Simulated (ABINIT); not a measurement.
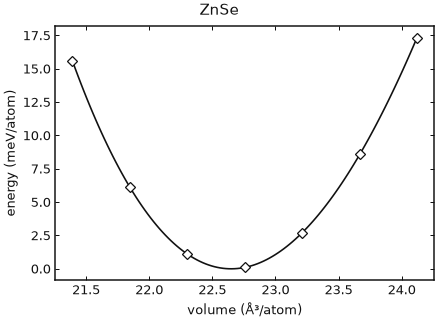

Plotted: energy against volume for ZnSe, space group F-43m (No. 216).

Cell as given: a = 4.008 Å, b = 4.008 Å, c = 4.008 Å, α = 60.00°, β = 60.00°, γ = 60.00°; 2 atoms.

Computed with ABINIT 10.8.3: plane-wave DFT, no spin polarisation; energies at scaled volumes of the given cell, shape and fractions fixed, counted from the fit's minimum, third-order Birch-Murnaghan fit. Level: PBE with D3.

- k mesh: 8×8×8
- occupations: Fermi–Dirac
- smearing width: 0.05 eV
- potentials: JTH PAW PBE v2.0
- wave cutoff: 544.2 eV
- program settings: ecut fine grid 1088.46 eV

Tabulate the plotted points.

```
volume (Å³/atom)  energy (meV/atom)
           21.39              15.61
           21.85               6.13
           22.30               1.10
           22.76               0.12
           23.21               2.68
           23.67               8.57
           24.12              17.34
```

Limits of the calculation: pressures at fixed basis lie under the slope of the energies; the cutoff is too low for a sound stress, which is left out.

The PBE+D3 equation of state behind this (2 atoms in its input) took 3.4 min (wall time) on one thread of Arm Neoverse V1. Command: `abinit run.abi > log 2>&1`. The host was shared with other jobs.
